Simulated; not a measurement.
The structure in question:

```cif
data_structure
_symmetry_space_group_name_H-M 'P 1'
_symmetry_Int_Tables_number 1
_cell_length_a 6.0970
_cell_length_b 6.0970
_cell_length_c 6.0970
_cell_angle_alpha 90.000
_cell_angle_beta 90.000
_cell_angle_gamma 90.000
_cell_volume 226.65
loop_
_atom_site_label
_atom_site_type_symbol
_atom_site_fract_x
_atom_site_fract_y
_atom_site_fract_z
_atom_site_occupancy
Mn1 Mn 0.00000 0.00000 0.00000 1
Mn2 Mn 0.50000 0.00000 0.50000 1
Mn3 Mn 0.50000 0.50000 0.00000 1
Mn4 Mn 0.00000 0.50000 0.50000 1
S1 S 0.40120 0.40120 0.40120 1
S2 S 0.09880 0.59880 0.90120 1
S3 S 0.90120 0.09880 0.59880 1
S4 S 0.59880 0.90120 0.09880 1
S5 S 0.59880 0.59880 0.59880 1
S6 S 0.90120 0.40120 0.09880 1
S7 S 0.09880 0.90120 0.40120 1
S8 S 0.40120 0.09880 0.90120 1
```

**Characterise the structure given above.**

Its composition is MnS₂. It is primitive cubic, space group Pa-3 (No. 205). Among the common structure types it is pyrite. The cell has 12 atoms, namely 4 Mn, 8 S. About every Mn there are six S in an octahedral arrangement at 2.59 Å. Each S atom is coordinated by three Mn and one S in a distorted tetrahedral arrangement (2.59 Å to Mn, 2.09 Å to S). The bonds build a three-dimensional framework.

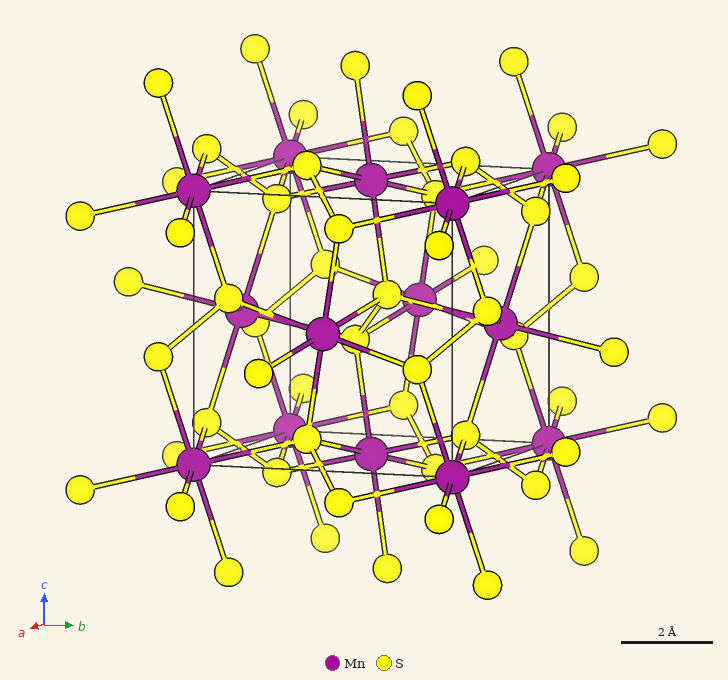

The image is a ball-and-stick drawing of a crystal, viewed slightly off an axis. The edges of the conventional unit cell are marked. Neighbours across the faces are drawn wherever a bond reaches them.

Provenance: a structure as deposited in the Crystallography Open Database. Earlier steps of the study may have refined or changed the cell and positions. It was the input of a calculation with the program.

At this level of theory the cell isn't at rest (compressed, at 4 GPa), so its distances can differ from those at equilibrium, the more so the softer the solid.

Timing: the run behind this (12 atoms in its input) took 11 s of wall time on 2 threads of Arm Neoverse V2, with a peak memory of 0.61 GiB. Command: `dft run input.yaml --threads 2 --pin off --max-ram 5120MiB --backend cpu --events-out ev --progress --plain --runs-dir out`. The host was shared, and the program was a development build.
